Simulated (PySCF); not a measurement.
# ZrC: tune calculation

ZrC (Fm-3m, 2 atoms in the cell), computed with Kohn-Sham DFT of a periodic cell in Gaussian orbitals, LDA, DZVP-MOLOPT-SR/GTH-PBE, no spin polarisation (PySCF 2.14.0).

The structure derives from an entry of the Crystallography Open Database. It belongs to a series of runs on one base structure; here: coulomb method = multigrid.

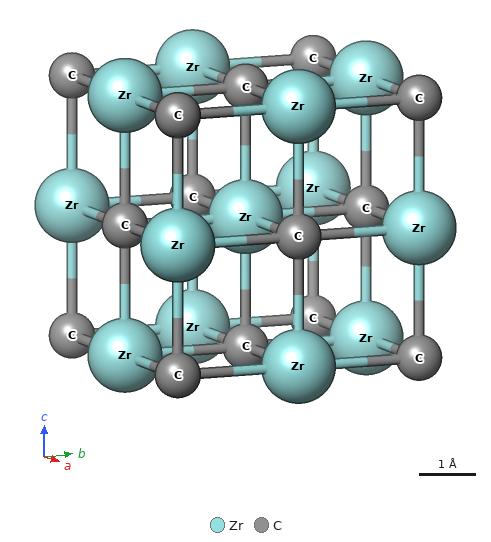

Figure 1. The structure (ball-and-stick view of the cell 4 times as large as that of the calculation, set on its symmetry axes, seen slightly off an axis). An atom can appear more than once, as a periodic image.

Input:
```python
import json
import numpy as np
from pyscf.pbc import gto, scf, dft, df

cell = gto.Cell()
cell.a = '''
  0.0000000000    2.3650000000    2.3650000000
  2.3650000000    0.0000000000    2.3650000000
  2.3650000000    2.3650000000    0.0000000000'''
cell.atom = '''
Zr   2.3650000000    2.3650000000    2.3650000000
C    0.0000000000    0.0000000000    0.0000000000'''
cell.unit = 'A'
cell.basis = {'C': 'DZVP-MOLOPT-SR-GTH-q4', 'Zr': 'DZVP-MOLOPT-SR-GTH-q12'}
cell.pseudo = {'C': 'GTH-PBE-q4', 'Zr': 'GTH-PBE-q12'}
cell.ke_cutoff = 160  # hartree
cell.exp_to_discard = 0.02
cell.precision = 1e-08
cell.max_memory = 26880  # MB
cell.verbose = 4
cell.build()

res = {}
kpts = cell.make_kpts([3, 3, 3])
mf = dft.KRKS(cell, kpts, xc='LDA_X,LDA_C_PW')
mf = mf.multigrid_numint()
mf = mf.smearing(sigma=0.00183747, method='fermi')  # hartree
mf.conv_tol = 1e-07
mf.max_cycle = 60

mf.kernel()
res.update(converged=bool(mf.converged), e_tot=mf.e_tot, nelec=cell.nelectron, nao=cell.nao, mesh=list(map(int, cell.mesh)), a=cell.lattice_vectors().tolist(), coords=cell.atom_coords().tolist(),
           mo_energy=[np.real(x).tolist() for x in mf.mo_energy], mo_occ=[np.real(x).tolist() for x in mf.mo_occ])
res.update(e_free=mf.e_free, e_zero=mf.e_zero)
res.update(kpts=cell.get_scaled_kpts(kpts).tolist())
res['parts'] = {k: float(np.real(v)) for k, v in mf.scf_summary.items() if np.isscalar(v)}
json.dump(res, open('results.json', 'w'))
if not mf.converged:
    raise SystemExit('SCF not converged')

print('levels (eV)')
for i, kp in enumerate(res['kpts'][:40]):
    print('k %7.4f %7.4f %7.4f  ' % tuple(kp), ' '.join('%.3f' % (x * 27.211386) for x in res['mo_energy'][i][:13]))

# Mulliken populations
dm, s = np.asarray(mf.make_rdm1()), np.asarray(mf.get_ovlp())
sites = cell.aoslice_by_atom()[:, 2:]
tot = np.einsum('kij,kji->i', dm, s).real / len(kpts)
res['mulliken'] = [cell.atom_charge(i) - tot[a0:a1].sum() for i, (a0, a1) in enumerate(sites)]
print('Mulliken charges', np.round(res['mulliken'], 5))
res['meta_lowdin'] = mf.mulliken_meta()[1].tolist()
res['done'] = True
json.dump(res, open('results.json', 'w'))
```

Machine: 8 threads of Arm Neoverse N1, 90 GiB of memory available, host not shared.

Command:
```bash
OMP_NUM_THREADS=8 python -u run.py > log
```

Log:
```
Discarded 0 diffused primitive functions, 0 contracted functions

PySCF version 2.14.0

[INPUT] verbose = 4
[INPUT] num. atoms = 2
[INPUT] num. electrons = 16
[INPUT] charge = 0
[INPUT] spin (= nelec alpha-beta = 2S) = 0
[INPUT] symmetry False subgroup None
[INPUT] Mole.unit = A
[INPUT] Symbol           X                Y                Z      unit          X                Y                Z       unit  Magmom
[INPUT]  1 Zr     2.365000000000   2.365000000000   2.365000000000 AA    4.469202284596   4.469202284596   4.469202284596 Bohr   0.0
[INPUT]  2 C      0.000000000000   0.000000000000   0.000000000000 AA    0.000000000000   0.000000000000   0.000000000000 Bohr   0.0

nuclear repulsion = -46.8871308249176
number of shells = 7
number of NR pGTOs = 157
number of NR cGTOs = 39
basis = {'C': 'DZVP-MOLOPT-SR-GTH-q4', 'Zr': 'DZVP-MOLOPT-SR-GTH-q12'}
ecp = {}
lattice vectors  a1 [0.000000000, 4.469202285, 4.469202285]
                 a2 [4.469202285, 0.000000000, 4.469202285]
                 a3 [4.469202285, 4.469202285, 0.000000000]
dimension = 3
low_dim_ft_type = None
Cell volume = 178.534
exp_to_discard = 0.02
rcut = 36.370812609706434 (nimgs = [8 8 8])
precision = 1e-08
pseudo = {'C': 'GTH-PBE-q4', 'Zr': 'GTH-PBE-q12'}
ke_cutoff = 160
    = [37 37 37] mesh (50653 PWs)

******** <class 'pyscf.pbc.scf.smearing.SmearingKRKS'> ********
method = SmearingKRKS
initial guess = minao
damping factor = 0
level_shift factor = 0
DIIS = <class 'pyscf.scf.diis.CDIIS'>
diis_start_cycle = 1
diis_space = 8
diis_damp = 0
SCF conv_tol = 1e-07
SCF conv_tol_grad = None
SCF max_cycles = 60
direct_scf = True
direct_scf_tol = 1e-13

******** PBC SCF flags ********
N kpts = 27
Exchange divergence treatment (exxdiv) = ewald
    madelung (= occupied orbital energy shift) = 0.17097988194731661
    Total energy shift due to Ewald probe charge = -1/2 * Nelec*madelung = -1.36783905558
Smearing method = fermi
DF object = <pyscf.pbc.df.fft.FFTDF object>
XC functionals = LDA_X,LDA_C_PW
small_rho_cutoff = 0
Uniform grid, mesh = [37 37 37]
Set gradient conv threshold to 0.000316228
nelec by numeric integration = 16.003607931478545
init E= -52.8617821325846
    sigma = 0.00183747  Optimized mu = 0.546611557721  entropy = 0.499853462324
nelec by numeric integration = 16.000000000000515
    Total E(T) = -52.765463201765  Free energy = -52.7663816675065  E0 = -52.7659224346357
cycle= 1 E= -52.765463201765  delta_E= 0.0963  |g|= 0.716  |ddm|= 16.8
    sigma = 0.00183747  Optimized mu = 0.516425900176  entropy = 0.499854311142
nelec by numeric integration = 16.00000000000055
    Total E(T) = -52.7697855529839  Free energy = -52.770704020285  E0 = -52.7702447866345
cycle= 2 E= -52.7697855529839  delta_E= -0.00432  |g|= 0.479  |ddm|=  5.6
    sigma = 0.00183747  Optimized mu = 0.533859310449  entropy = 0.499853474094
nelec by numeric integration = 16.000000000000632
    Total E(T) = -52.7712043032445  Free energy = -52.7721227690075  E0 = -52.771663536126
cycle= 3 E= -52.7712043032445  delta_E= -0.00142  |g|= 0.442  |ddm|= 1.51
    sigma = 0.00183747  Optimized mu = 0.529128378005  entropy = 0.49985346604
nelec by numeric integration = 16.000000000000565
    Total E(T) = -52.7736982346015  Free energy = -52.7746167003497  E0 = -52.7741574674756
cycle= 4 E= -52.7736982346015  delta_E= -0.00249  |g|= 0.00438  |ddm|= 0.669
    sigma = 0.00183747  Optimized mu = 0.529054385237  entropy = 0.499853466179
nelec by numeric integration = 16.00000000000056
    Total E(T) = -52.7736984753931  Free energy = -52.7746169411416  E0 = -52.7741577082673
cycle= 5 E= -52.7736984753931  delta_E= -2.41e-07  |g|= 6.6e-05  |ddm|= 0.00694
    sigma = 0.00183747  Optimized mu = 0.529052328267  entropy = 0.49985346618
nelec by numeric integration = 16.000000000000565
    Total E(T) = -52.7736984754637  Free energy = -52.7746169412122  E0 = -52.774157708338
cycle= 6 E= -52.7736984754637  delta_E= -7.07e-11  |g|= 1.88e-07  |ddm|= 0.000381
    sigma = 0.00183747  Optimized mu = 0.529052338158  entropy = 0.49985346618
nelec by numeric integration = 16.000000000000565
    Total E(T) = -52.7736984754638  Free energy = -52.7746169412123  E0 = -52.7741577083381
Extra cycle  E= -52.7736984754638  delta_E= -7.11e-14  |g|= 2.73e-07  |ddm|= 1.51e-06
converged SCF energy = -52.7736984754638
levels (eV)
k  0.0000  0.0000  0.0000   -34.126 -11.479 -11.479 -11.479 3.357 15.564 15.564 15.564 15.623 15.623 15.623 17.335 17.335
k -0.0000 -0.0000  0.3333   -34.056 -12.104 -11.538 -11.538 5.367 10.657 12.200 12.200 17.934 17.934 18.118 22.904 22.904
k -0.0000 -0.0000  0.6667   -34.056 -12.104 -11.538 -11.538 5.367 10.657 12.200 12.200 17.934 17.934 18.118 22.904 22.904
k  0.0000  0.3333 -0.0000   -34.056 -12.104 -11.538 -11.538 5.367 10.657 12.200 12.200 17.934 17.934 18.118 22.904 22.904
k  0.0000  0.3333  0.3333   -34.033 -12.029 -11.685 -11.685 4.742 11.379 13.313 14.341 14.341 18.497 19.949 19.949 22.099
k -0.0000  0.3333  0.6667   -34.009 -12.020 -11.983 -11.642 5.471 10.887 12.227 12.497 17.176 18.876 19.689 21.576 23.249
k  0.0000  0.6667 -0.0000   -34.056 -12.104 -11.538 -11.538 5.367 10.657 12.200 12.200 17.934 17.934 18.118 22.904 22.904
k  0.0000  0.6667  0.3333   -34.009 -12.020 -11.983 -11.642 5.471 10.887 12.227 12.497 17.176 18.876 19.689 21.576 23.249
k  0.0000  0.6667  0.6667   -34.033 -12.029 -11.685 -11.685 4.742 11.379 13.313 14.341 14.341 18.497 19.949 19.949 22.099
k  0.3333  0.0000  0.0000   -34.056 -12.104 -11.538 -11.538 5.367 10.657 12.200 12.200 17.934 17.934 18.118 22.904 22.904
k  0.3333  0.0000  0.3333   -34.033 -12.029 -11.685 -11.685 4.742 11.379 13.313 14.341 14.341 18.497 19.949 19.949 22.099
k  0.3333 -0.0000  0.6667   -34.009 -12.020 -11.983 -11.642 5.471 10.887 12.227 12.497 17.176 18.876 19.689 21.576 23.249
k  0.3333  0.3333  0.0000   -34.033 -12.029 -11.685 -11.685 4.742 11.379 13.313 14.341 14.341 18.497 19.949 19.949 22.099
k  0.3333  0.3333  0.3333   -34.056 -12.104 -11.538 -11.538 5.367 10.657 12.200 12.200 17.934 17.934 18.118 22.904 22.904
k  0.3333  0.3333  0.6667   -34.009 -12.020 -11.983 -11.642 5.471 10.887 12.227 12.497 17.176 18.876 19.689 21.576 23.249
k  0.3333  0.6667 -0.0000   -34.009 -12.020 -11.983 -11.642 5.471 10.887 12.227 12.497 17.176 18.876 19.689 21.576 23.249
k  0.3333  0.6667  0.3333   -34.009 -12.020 -11.983 -11.642 5.471 10.887 12.227 12.497 17.176 18.876 19.689 21.576 23.249
k  0.3333  0.6667  0.6667   -34.009 -12.020 -11.983 -11.642 5.471 10.887 12.227 12.497 17.176 18.876 19.689 21.576 23.249
k  0.6667  0.0000  0.0000   -34.056 -12.104 -11.538 -11.538 5.367 10.657 12.200 12.200 17.934 17.934 18.118 22.904 22.904
k  0.6667  0.0000  0.3333   -34.009 -12.020 -11.983 -11.642 5.471 10.887 12.227 12.497 17.176 18.876 19.689 21.576 23.249
k  0.6667  0.0000  0.6667   -34.033 -12.029 -11.685 -11.685 4.742 11.379 13.313 14.341 14.341 18.497 19.949 19.949 22.099
k  0.6667  0.3333  0.0000   -34.009 -12.020 -11.983 -11.642 5.471 10.887 12.227 12.497 17.176 18.876 19.689 21.576 23.249
k  0.6667  0.3333  0.3333   -34.009 -12.020 -11.983 -11.642 5.471 10.887 12.227 12.497 17.176 18.876 19.689 21.576 23.249
k  0.6667  0.3333  0.6667   -34.009 -12.020 -11.983 -11.642 5.471 10.887 12.227 12.497 17.176 18.876 19.689 21.576 23.249
k  0.6667  0.6667  0.0000   -34.033 -12.029 -11.685 -11.685 4.742 11.379 13.313 14.341 14.341 18.497 19.949 19.949 22.099
k  0.6667  0.6667  0.3333   -34.009 -12.020 -11.983 -11.642 5.471 10.887 12.227 12.497 17.176 18.876 19.689 21.576 23.249
k  0.6667  0.6667  0.6667   -34.056 -12.104 -11.538 -11.538 5.367 10.657 12.200 12.200 17.934 17.934 18.118 22.904 22.904
Mulliken charges [ 0.16912 -0.16912]
 ** Mulliken pop on meta-lowdin orthogonal AOs **
 ** Mulliken pop  **
pop of  0 Zr 4s           1.99988
pop of  0 Zr 5s           0.59912
pop of  0 Zr 6s           0.00303
pop of  0 Zr 4px          1.99930
pop of  0 Zr 4py          1.99930
pop of  0 Zr 4pz          1.99930
pop of  0 Zr 5px          0.01113
pop of  0 Zr 5py          0.01113
pop of  0 Zr 5pz          0.01113
pop of  0 Zr 4dxy         0.49769
pop of  0 Zr 4dyz         0.49769
pop of  0 Zr 4dz^2        0.66655
pop of  0 Zr 4dxz         0.49769
pop of  0 Zr 4dx2-y2      0.66655
pop of  0 Zr 5dxy         0.00525
pop of  0 Zr 5dyz         0.00525
pop of  0 Zr 5dz^2        0.00381
pop of  0 Zr 5dxz         0.00525
pop of  0 Zr 5dx2-y2      0.00381
pop of  0 Zr 4f-3         0.00292
pop of  0 Zr 4f-2         0.00184
pop of  0 Zr 4f-1         0.00298
pop of  0 Zr 4f+0         0.00283
pop of  0 Zr 4f+1         0.00298
pop of  0 Zr 4f+2         0.00307
pop of  0 Zr 4f+3         0.00292
pop of  1 C 2s            1.29680
pop of  1 C 3s            0.00049
pop of  1 C 2px           1.05213
pop of  1 C 2py           1.05213
pop of  1 C 2pz           1.05213
pop of  1 C 3px           0.00935
pop of  1 C 3py           0.00935
pop of  1 C 3pz           0.00935
pop of  1 C 3dxy          0.00436
pop of  1 C 3dyz          0.00436
pop of  1 C 3dz^2         0.00139
pop of  1 C 3dxz          0.00436
pop of  1 C 3dx2-y2       0.00139
 ** Mulliken atomic charges  **
charge of    0Zr =      0.49761
charge of    1C =     -0.49761
```

Summary:

| quantity | value |
| --- | --- |
| outcome | converged |
| space group (tolerance 0.01 Å) | Fm-3m (225) |
| electrons treated | 16 |
| free energy | −1436.0705 eV |
| total energy | −1436.0455 eV |
| Fermi energy | 14.396 eV |
| gap on the k-point mesh | none (metallic) |
| wall time | 13 min (CPU time 1.7 h) |
| peak memory | 1.5 GiB |

Points of doubt noted for this run: coarse mesh; density mesh low for hard elements. The k-point mesh may be coarse for a cell of this size, so the results may not be converged.
